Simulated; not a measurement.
A series of calculations on MoP

### Relaxation

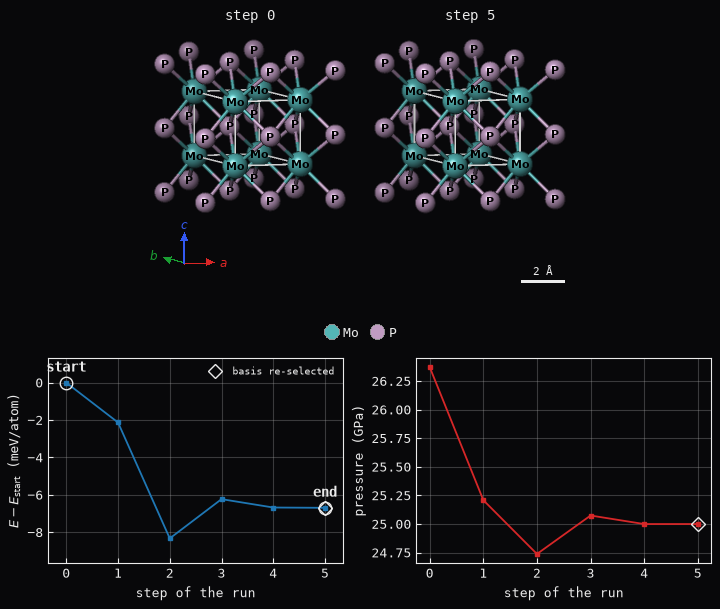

First and last geometry of a relaxation of solid MoP (set up in P-6m2), with the history of the run. The picture is a ball-and-stick view of the cell of the calculation, seen from a free direction.

Case: relaxed at 25 GPa.

Level of theory: DFT PBE, scalar-relativistic, plane waves, PAW. Set-up: plane-wave cutoff 420 eV; k-point mesh 18 × 18 × 14; occupations gaussian; smearing width 0.1 eV; target pressure 25 GPa; no spin polarisation; cell and atoms relaxed; force threshold 0.008 eV/Å; at most 50 steps.

Question: Read the history and describe the run.

Answer: It converged. No atom moves by more than 0.005 Å relative to the cell. The volume changes by +0.3 %, with a = b 3.126 → 3.119 Å (−0.2 %), c 3.116 → 3.139 Å (+0.7 %). Near-neighbour distances that change, for instance: Mo–P 2.384 → 2.389 Å. The space group stays P-6m2 (No. 187). The energy falls by 6.7 meV per atom in 4 accepted moves (5 points after the start). With the target pressure of 25 GPa, the enthalpy E + pV changes by −1.0 meV per atom. All forces vanish by symmetry, so only the cell relaxes. Pressure: 26.37 GPa at the start and 25.00 GPa at the end. At 1 point the geometry stayed and the basis and grid were re-selected for the new cell (energy shift of less than 0.05 meV per atom at most each time). Cost: 60 s on 1 thread of Arm Neoverse V2, with other jobs on the host, peak memory 0.42 GiB.

```json
{"step": "0", "E − E(0), meV/atom": "0.00", "pressure, GPa": "26.37", "volume, Å³/atom": "13.184", "note": ""}
{"step": "1", "E − E(0), meV/atom": "-2.13", "pressure, GPa": "25.21", "volume, Å³/atom": "13.195", "note": ""}
{"step": "2", "E − E(0), meV/atom": "-8.33", "pressure, GPa": "24.74", "volume, Å³/atom": "13.231", "note": ""}
{"step": "3", "E − E(0), meV/atom": "-6.23", "pressure, GPa": "25.07", "volume, Å³/atom": "13.217", "note": ""}
{"step": "4", "E − E(0), meV/atom": "-6.68", "pressure, GPa": "25.00", "volume, Å³/atom": "13.220", "note": ""}
{"step": "5", "E − E(0), meV/atom": "-6.69", "pressure, GPa": "25.00", "volume, Å³/atom": "13.220", "note": "same geometry, new basis"}
```

### Relaxation

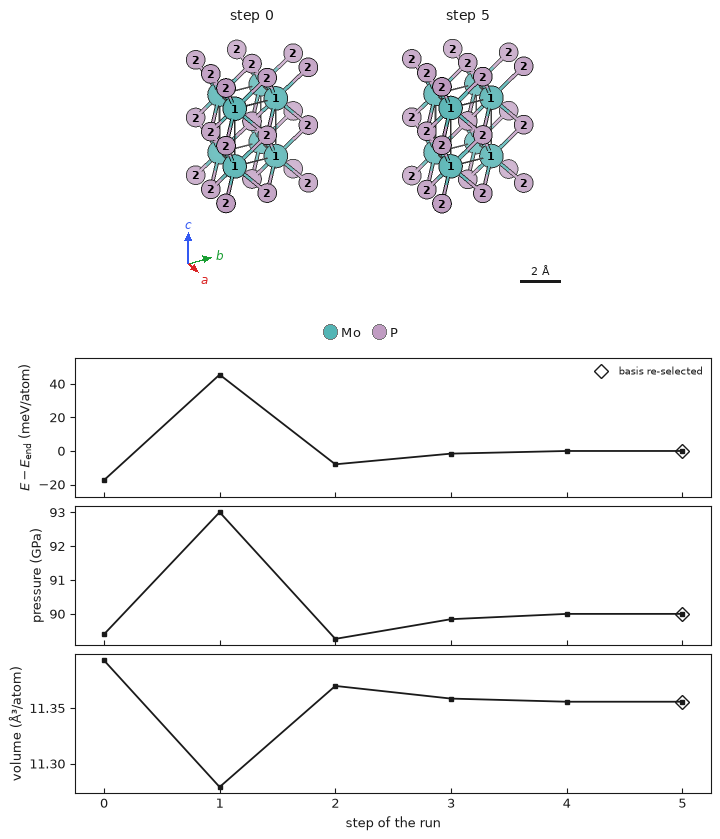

First and last geometry of a relaxation of solid MoP (set up in P-6m2), with the history of the run. The picture is a ball-and-stick view of the cell of the calculation, seen slightly off an axis.

Case: relaxed at 90 GPa.

Theory: DFT PBE, scalar-relativistic, plane waves, PAW. (plane-wave cutoff 420 eV; k-point mesh 18 × 18 × 14; occupations gaussian; smearing width 0.1 eV; target pressure 90 GPa; no spin polarisation; cell and atoms relaxed; force threshold 0.008 eV/Å; at most 50 steps)

### What do the curves and the structures tell?

It converged. After 4 accepted moves (5 points after the start) the energy has risen by 17.4 meV per atom. With the target pressure of 90 GPa, the enthalpy E + pV changes by −3.5 meV per atom. All forces vanish by symmetry, so only the cell relaxes. Pressure: 89.40 GPa at the start and 90.00 GPa at the end. The SCF was repeated once at an unchanged geometry on a basis and grid sized afresh for the cell, which shifted the energy by less than 0.05 meV per atom at most. No atom moves by more than 0.005 Å relative to the cell. Cell: a = b 2.953 → 2.931 Å (−0.7 %), c 3.018 → 3.052 Å (+1.1 %). Volume −0.3 %. Near-neighbour distances that change, for instance: Mo1–Mo1 3.018 → 3.052 Å, Mo1–Mo1 (another image) 2.953 → 2.931 Å. The space group stays P-6m2 (No. 187).

### A change

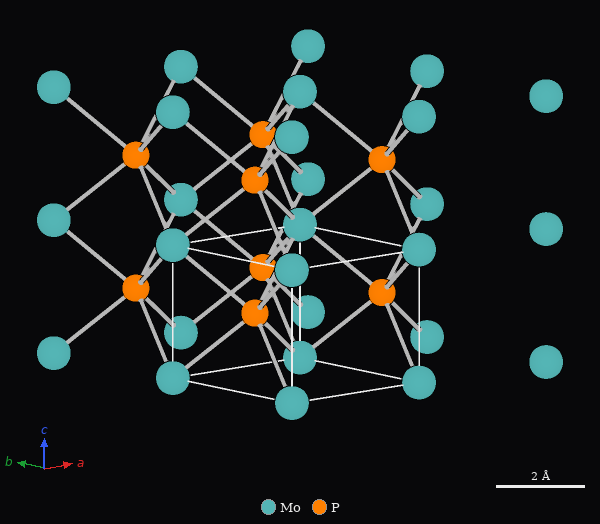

Reference structure: a crystal of MoP (set up in P-6m2). The picture is a ball-and-stick view of the cell of the calculation, repeated 2 × 2 × 2 with one cell outlined, seen from a free direction.

Method: DFT PBE, scalar-relativistic, plane waves, PAW. Set-up: plane-wave cutoff 420 eV; k-point mesh 18 × 18 × 16; occupations gaussian; smearing width 0.1 eV; no spin polarisation.

Change: Strain along c alone, −6.0 %, is applied. Symmetry leaves the atoms no freedom, so this is a single point.

Input file:
```yaml
crystal:
  lattice:
    - [3.2410431072, 0.0, 0.0]
    - [-1.6205215536, 2.8068256656, 0.0]
    - [0.0, 0.0, 3.0035130621]
  atoms:
    - { symbol: Mo, position: [0.0, 0.0, 0.0] }
    - { symbol: P, position: [0.3333333333, 0.6666666667, 0.5] }
basis:
  ecutwfc: 420
kpoints:
  mp_grid: { grid: [18, 18, 16] }
hamiltonian:
  xc: pbe
scf:
  occupations: { method: gaussian, width: 0.1 }
output:
  forces: true
  stress: true
  eigenvalues: true
```

Run as
```bash
dft run input.yaml --threads 1 --pin off --max-ram 2560MiB --backend cpu --events-out ev --progress --plain --runs-dir out
```

Q: Predict the response.

A: The energy rises by 88.3 meV per atom. The pressure goes from 0.0 to 19.0 GPa. The principal stresses (compression positive) are 34.2 GPa along c and 11.4 GPa across it. All forces vanish by symmetry. Near-neighbour distances before and after: Mo–P 2.460 → 2.399 Å. The space group stays P-6m2 (No. 187).

Drawn alike, the variant:

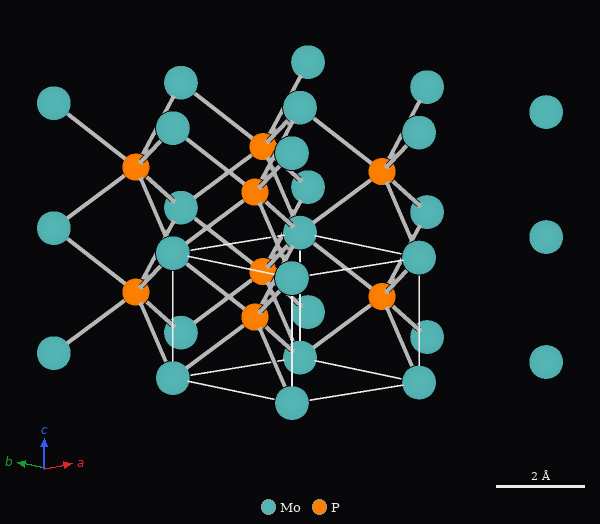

### Series

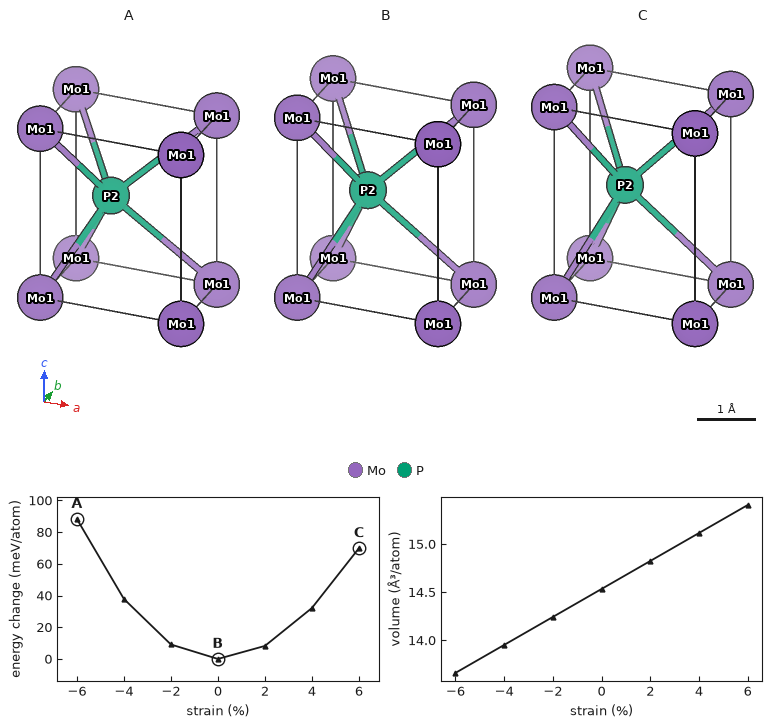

Members of a series of calculations on a crystal of MoP (set up in P-6m2), marked on the first curve. Style: ball-and-stick. Shown: the cell of the calculation, slightly off an axis.

Computed with an electronic-structure code, DFT PBE, scalar-relativistic, plane waves, PAW. Set-up: plane-wave cutoff 420 eV; k-point mesh 18 × 18 × 16; occupations gaussian; smearing width 0.1 eV; no spin polarisation.

Question: Which kind of strain is it, and how does the structure respond?

Answer: Strain along c alone, the other axes held, atoms relaxed. A (strain −6.0 %): energy change 88.3 meV/atom, volume 13.66 Å³ per atom. B (strain 0.0 %): energy change 0.0 meV/atom, volume 14.53 Å³ per atom. C (strain 6.0 %): energy change 69.8 meV/atom, volume 15.41 Å³ per atom. The rest compares A with C. The drawn cell changes as follows: a = b unchanged at 3.241 Å, c 3.004 → 3.387 Å (+12.8 %); the volume changes by +12.8 %. Some distances before and after: Mo–P 2.399 → 2.524 Å.
